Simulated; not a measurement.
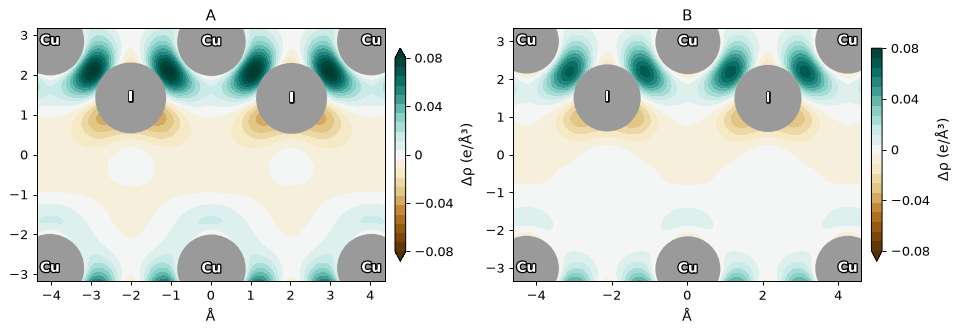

CuI: deformation density on the (101̄) plane of the conventional cell at two volumes, with the same fractional coordinates and one colour scale. Grey discs cover the cores.

Space group Pc. The cell comes from a database of computed structures, not from a measurement.

Level of theory: DFT PBEsol, scalar-relativistic, plane waves, PAW.

Question: Which panel is the larger cell, by how much, and what changes?

Answer: B is the larger cell: A has 85 % of the volume of B.
- From B to A, Cu–I goes from 2.60 to 2.46 Å, and Δρ at its midpoint from +0.07 to +0.08 e/Å³.
- The pressure is −1.7 GPa in B and 8.4 GPa in A.
- Bader charges in B: Cu +0.29 and I −0.29 e; in A: Cu +0.23 and I −0.23 e.
- The rearranged charge is 0.15 e an atom in B and 0.17 e in A.

Of two timed runs behind this (inputs of 8 atoms), the shorter took 2.7 min of wall time and the longer 3 min, on 2 threads of Arm Neoverse N1. The hosts were shared with other jobs. The program was a development build.
